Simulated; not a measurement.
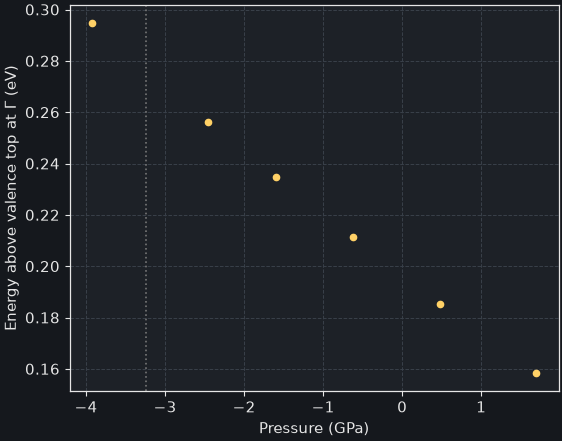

Lowest conduction level at Γ, counted from the valence-band top at Γ. One run is left out (dotted line).

System: Bi$_{2}$Te$_{2}$S, space group R-3m (No. 166), 5 atoms in the primitive cell. The cell is scaled at fixed shape and fractional positions. At 32.48 Å³/atom, a = 4.325 Å, c = 30.071 Å (hexagonal axes). Computed with an electronic-structure code: PBE, built-in PAW, no spin polarisation, no spin-orbit coupling, 7×7×7 k mesh, 420 eV cutoff.

| pressure | Γ (eV) | volume (Å³/atom) |
| --- | --- | --- |
| −3.9 GPa | 0.29 | 34.43 |
| −2.5 GPa | 0.26 | 33.13 |
| −1.6 GPa | 0.23 | 32.48 |
| −0.6 GPa | 0.21 | 31.83 |
| 0.5 GPa | 0.19 | 31.18 |
| 1.7 GPa | 0.16 | 30.53 |

What does the missing run, at −3.2 GPa, give?

A fit through the other points gives 0.28 eV at Γ (a straight line). The run itself gives 0.28 eV, within 0.01 eV of the estimate.

Spin-orbit coupling is left out, which matters for Bi and Te and can close so small a gap. With spin-orbit coupling the bands at Γ invert, which makes this a topological insulator. A mesh with an odd division misses points of the zone boundary, where a smaller gap can lie.

Time and hardware: 7 timed runs behind this (PBE single point; inputs of 5 atoms) took 7.9 to 14 s of wall time each (median 8.9 s), on 2 threads of AMD EPYC 7R43 (Zen 3). Launch command: `dft run input.yaml --threads 2 --pin off --max-ram 5120MiB --backend cpu --events-out ev --progress --plain --runs-dir out`. The hosts were shared, and the program was a development build.
